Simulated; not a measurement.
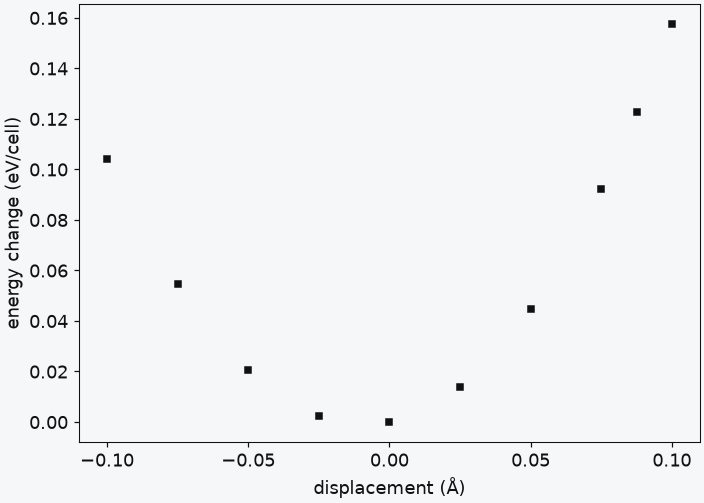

Plotted: energy change against displacement for GaN, space group P6_3mc (No. 186).

The given structure:
```
CELL_PARAMETERS angstrom
3.18000 0.00000 0.00000
-1.59000 2.75396 0.00000
0.00000 0.00000 5.16600
ATOMIC_POSITIONS crystal
Ga 0.33333 0.66667 0.00000
Ga 0.66667 0.33333 0.50000
N 0.33333 0.66667 0.37500
N 0.66667 0.33333 0.87500
```

How it was computed, with an electronic-structure code: all atoms of one element of a crystal moved along a line, all else fixed, by plane-wave density functional theory with PAW datasets, free energies less that of the undisturbed cell, pressure positive in compression; scalar-relativistic. Level: r2SCAN, no spin polarisation.

```csv
setting,value
wave cutoff,500 eV
k mesh,12×12×6
occupations,Gaussian
smearing width,0.05 eV
k shift,"(0, 0, 0) (mesh steps)"
start,as given
moved element,N
direction,"(-0.5017, -0.2897, -0.8151) (Cartesian unit vector)"
```

From this curve and the settings, what does the calculation give for the force along the direction (sum over moved atoms), pressure and gap on the k mesh at the same points?

The force along the direction (sum over moved atoms) falls from 2.29 eV/Å at displacement −0.1000 Å to −2.96 eV/Å at 0.1000 Å, and changes sign near −0.009 Å. The pressure goes from 1.996 GPa at displacement −0.1000 Å to 2.340 GPa at 0.1000 Å, not monotonically, with a low of 1.075 GPa at 0.0000 Å. The gap on the k mesh stays open and runs from 2.291 eV at displacement −0.1000 Å to 2.264 eV at 0.1000 Å, with its largest value, 2.389 eV, at −0.0250 Å.

```csv
displacement (Å),force along the direction (sum over moved atoms) (eV/Å),pressure (GPa),gap on the k mesh (eV)
-0.1000,2.29,1.996,2.291
-0.0750,1.67,1.569,2.321
-0.0500,1.05,1.272,2.355
-0.0250,0.41,1.107,2.389
0.0000,-0.23,1.075,2.383
0.0250,-0.89,1.180,2.355
0.0500,-1.56,1.424,2.325
0.0750,-2.25,1.810,2.294
0.0875,-2.61,2.056,2.279
0.1000,-2.96,2.340,2.264
```

Keep in mind: reference crystal is not relaxed.

Time and hardware: 10 of the runs behind this (r2SCAN single point; inputs of 4 atoms) took 5.3 to 57 s of wall time each (median 43 s), on 1 to 2 threads of Intel Xeon 6975P-C (Granite Rapids) or Intel Xeon at 2.7 GHz. Launch command of the longest: `dft run input.yaml --threads 1 --pin off --max-ram 2560MiB --backend cpu --events-out ev --progress --plain --runs-dir out`. The hosts were shared, and the program was a development build.
